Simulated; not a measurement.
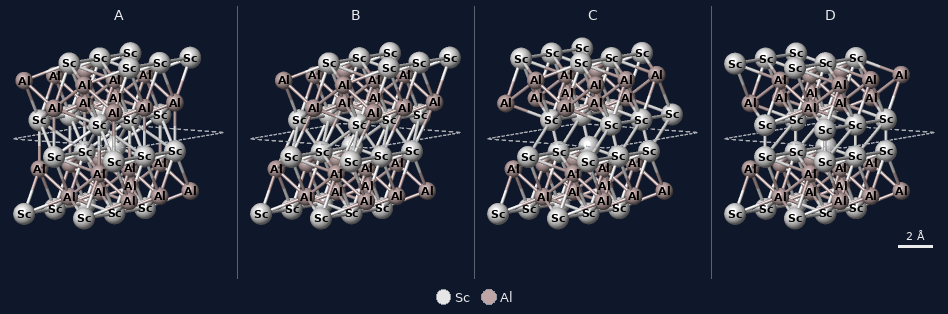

A scan of a crystal of ScAl (Cmcm) along one coordinate. The picture is a ball-and-stick view of the layers on both sides of the dashed plane, seen from the side, nearly along that plane.

These are results of DFT PBEsol, scalar-relativistic, plane waves, PAW, not measurements. Settings: plane-wave cutoff 420 eV; k-point mesh 14 × 11 × 5; occupations gaussian; smearing width 0.15 eV; no spin polarisation. Energies (free energies at the smearing named) are counted from the relaxed crystal.

> What is being scanned?

The crystal above a cut along the (0 −1 0) plane of the conventional cell (between a plane of Sc below and one of Sc above, 1.92 Å apart) is slid rigidly by fractions of an in-plane lattice vector 5.44 Å long (a generalised stacking fault). In the frames the slip is 0.00 (A), 0.25 (B), 0.417 (C), 0.50 (D). One cut stands in each cell, which starts 11.0 Å high; nothing is relaxed, and the dashed outline marks the cut. Their energies are 0 mJ/m², 1471 mJ/m², 4023 mJ/m², 4835 mJ/m².

Timing: 7 of the runs behind this (PBEsol single point; inputs of 8 atoms) took 11 to 36 s of wall time each (median 34 s), on 2 threads of Intel Xeon 6975P-C (Granite Rapids). The hosts were shared, so the times are rough. The program was a development build.
